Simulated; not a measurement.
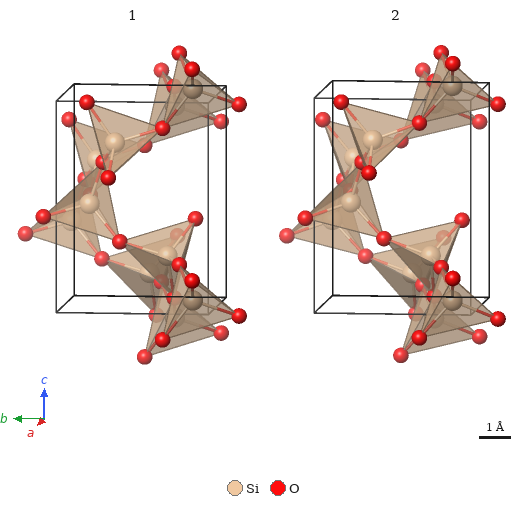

Two geometries of a crystal of SiO2 (set up in P4_32_12): one is the relaxed structure, the other was perturbed away from it. Style: polyhedral. Shown: the cell of the calculation, repeated 2 × 1 × 1 with one cell outlined, from a free direction.

All numbers below come from an electronic-structure code, DFT LDA, scalar-relativistic, plane waves, PAW. Set-up: plane-wave cutoff 420 eV; k-point mesh 6 × 6 × 4; occupations gaussian; smearing width 0.02 eV; no spin polarisation.

> Which one is perturbed?

Structure 2 is the perturbed one. Biaxial strain in the a–b plane, +3.0 %, is applied. The c axis and the atoms are relaxed. Cell: a = b 4.948 → 5.097 Å (+3.0 %), c 6.878 → 6.985 Å (+1.5 %). Volume +7.7 %. The largest moves relative to the cell, 0.17 Å, are those of O atoms. Largest moves by element: O 0.17 Å, Si 0.10 Å. The space group stays P4_32_12 (No. 96). It costs 3.7 meV per atom. Pressure: 0.0 GPa before, −0.8 GPa after. The principal stresses (compression positive) are 0.0 GPa along c and −1.3 GPa across it. The gap on the k-mesh: 5.55 eV before, 5.40 eV after.

Wall times with 12 atoms in the input, where recorded: LDA single point, 6.1 s; LDA cell relaxation, 1.9 min. They ran on 2 threads of Intel Xeon 6975P-C (Granite Rapids). The times give a sense of scale, and aren't a controlled comparison. The hosts were shared, so the times are rough. The program was a development build.
